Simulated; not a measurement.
## Energy of Nb along a strain of the cell

System: Nb (I4/mmm, 1 atom in the cell).
Method: DFT PBE, scalar-relativistic, plane waves, PAW, no spin polarisation.

The 5 runs differ only in the geometry, by a strain of the cell at fixed fractional positions. Against run 3, the strain is εzz = η. The structure derives from an entry of the Crystallography Open Database.

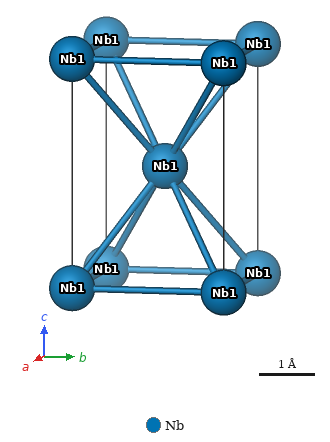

Figure 1. The structure of run 3 (ball-and-stick view of the cell 2 times as large as that of the calculation, set on its symmetry axes, seen slightly off an axis; atoms are numbered from 1 in the order of the input).

### Input of run 3
```yaml
crystal:
  lattice:
    - [0.0, 2.00925, 2.115]
    - [2.00925, 0.0, 2.115]
    - [2.00925, 2.00925, 0.0]
  atoms:
    - { symbol: Nb, position: [0.0, 0.0, 0.0] }
basis:
  ecutwfc: 420
kpoints:
  mp_grid: { grid: [20, 20, 20] }
hamiltonian:
  xc: pbe
scf:
  occupations: { method: gaussian, width: 0.15 }
output:
  forces: true
  stress: true
  eigenvalues: true
```

Command:
```bash
dft run input.yaml --threads 1 --pin off --max-ram 1228MiB --backend cpu --events-out ev --progress --plain --runs-dir out
```

Run 2 differs from it as follows:
```diff
-    - [0.0, 2.00925, 2.115]
-    - [2.00925, 0.0, 2.115]
+    - [0.0, 2.00925, 2.062125]
+    - [2.00925, 0.0, 2.062125]
```

### Results, with one run withheld

```csv
run,strain parameter η (%),"free energy per atom, from the lowest run given (meV)",pressure (GPa)
1,−5.0000,281.54,30.86
2,−2.5000,?,?
3,0.0000,122.19,17.84
4,2.5000,54.50,11.96
5,5.0000,0.00,6.66
```

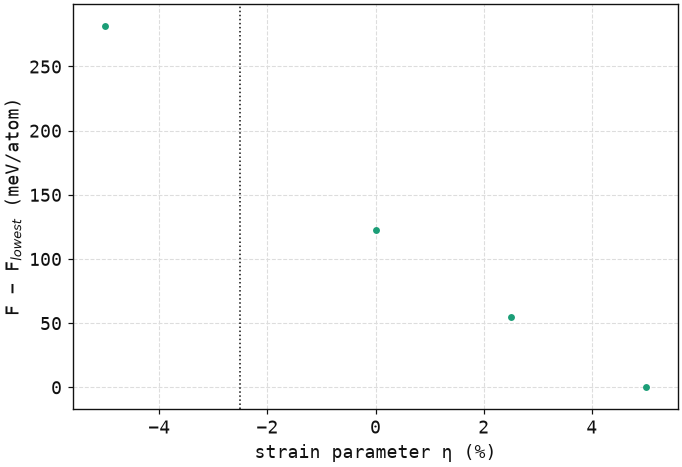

Figure 2. Free energy per atom of the runs given; the dotted line marks run 2.

Fit the runs given and predict run 2.

A quadratic polynomial in the coordinate, fitted to the 4 runs given, misses them by at most 1.14 meV per atom. With x = η − 0.6250, it reads F = 104.01 − 27.246 x + 0.77156 x² (meV per atom). At run 2 it gives 196.69 meV per atom, and the run itself gives 199.85. The fit has no minimum inside this range.

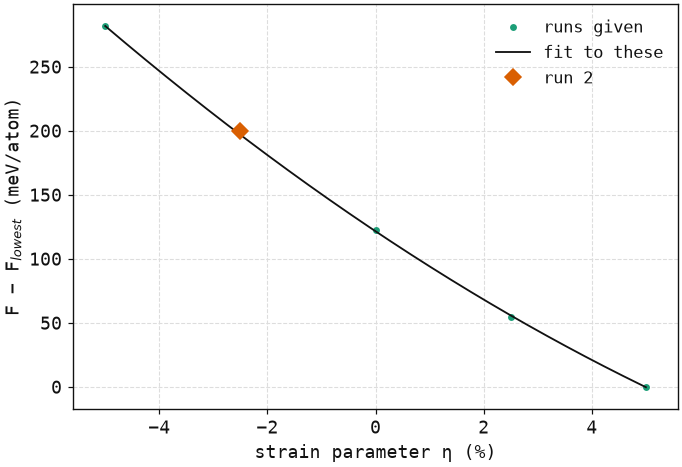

Figure 3. The fit and the withheld run.

### Output, shortened to warnings, some set-up lines, iterations and results (run 2)
```
Basis set: ecut = 420 eV, 331 PW (Γ), exchange–correlation on 40×40×40 points (8 copies of the dense FFT grid, shifted against one another)
Symmetry: 16 space group operations
k-points: 641 of 8000
Initial density: superposition of atomic densities (neutral atoms: chi_scale 0, normalization atom), corrected by the library's trained network
[...]
SCF iter   1: F=—  HF=-4551.830909 eV  |F-HF|=—  |Δ(HF+E_count)|=         —  Δρ=4.61e-3  dr2=1.11e-3  ethr=1.77e-3  ⟨swp⟩=5.0  Hψ=40347  notcnv=0
SCF iter   2: F=—  HF=-4551.830974 eV  |F-HF|=—  |Δ(HF+E_count)|=   6.48e-5  Δρ=2.30e-3  dr2=2.69e-4  ethr=8.53e-6  ⟨swp⟩=1.6  Hψ=13124  notcnv=0
SCF iter   3: F=—  HF=-4551.831040 eV  |F-HF|=—  |Δ(HF+E_count)|=   6.69e-5  Δρ=1.55e-4  dr2=2.11e-6  ethr=2.07e-6  ⟨swp⟩=1.8  Hψ=8314  notcnv=0
SCF iter   4: F=—  HF=-4551.831040 eV  |F-HF|=—  |Δ(HF+E_count)|=   9.59e-7  Δρ=3.88e-5  dr2=1.20e-7  ethr=1.62e-8  ⟨swp⟩=2.0  Hψ=11142  notcnv=0
SCF iter   5: F=-4551.831040 eV  HF=-4551.831040 eV  |F-HF|=2.06e-10  |Δ(HF+E_count)|=   1.22e-8  Δρ=7.83e-6  dr2=3.33e-9  ethr=9.21e-10  ⟨swp⟩=2.2  Hψ=8847  notcnv=0
SCF iter   6: F=-4551.831040 eV  HF=-4551.831040 eV  |F-HF|=4.46e-11  |Δ(HF+E_count)|=  7.29e-10  Δρ=1.08e-6  dr2=5.85e-11  ethr=2.56e-11  ⟨swp⟩=1.4  Hψ=22254  notcnv=0
SCF 1 converged in 6 iterations: F = -4551.831040 eV  dr2 = 5.85e-11
SCF converged after 6 iterations
Free energy (F): -4551.831040 eV
Harris-Foulkes:  -4551.831040 eV  (|F-HF|=4.46e-11)
Internal energy: -4551.815221 eV  (E = F + TS)
E sigma→0 (E₀):  -4551.823130 eV
Entropy (-TS):   -0.015818 eV (-15.818 meV/atom)
Fermi energy:    19.871720 eV
--- Per-component energies (eV) ---
  E_band       = -44.852888
  E_kinetic    = 399.240781
  E_local      = -647.429423  (includes V_loc(G=0)·N_el)
  E_nonlocal   = 120.355217
  E_hartree    = 203.073189
  E_xc         = -177.031111
  E_vxc        = -214.949091  (∫ρ·V_xc dr)
  E_paw        = -3073.748847  (= ΣΔE_a)
  E_vpaw       = -108.216802  (= ΣTr[D̂ρ^β])
  E_aug_tail   = 0.000005  (compensation charges beyond the density's cutoff)
  E_ewald      = -1376.275033
  E_smearing   = -0.015818  (= −TS)
  E_closure    = 0.000000  (closes the sum)
  Σ components = -4551.831040   (vs F -4551.831040, Δ=0.00e0)
--- Forces (eV/Å), atoms counted from 1 ---
  atom   1  Nb    -0.00000000     0.00000000    -0.00000000
  max |Σ_I F_I| component: 9.86e-32 eV/Å
--- Stress (GPa, compression-positive) ---
       21.091974       0.000000       0.000000
        0.000000      21.091974       0.000000
        0.000000       0.000000      30.256569
  P = ⅓ Tr σ = 24.1468 GPa (241.468 kbar)
```

Cost: 5 timed runs behind this (PBE single point) needed 1.8 to 5.5 s of wall time each (median 4.6 s), on one thread (processor not recorded). The program was a development build.
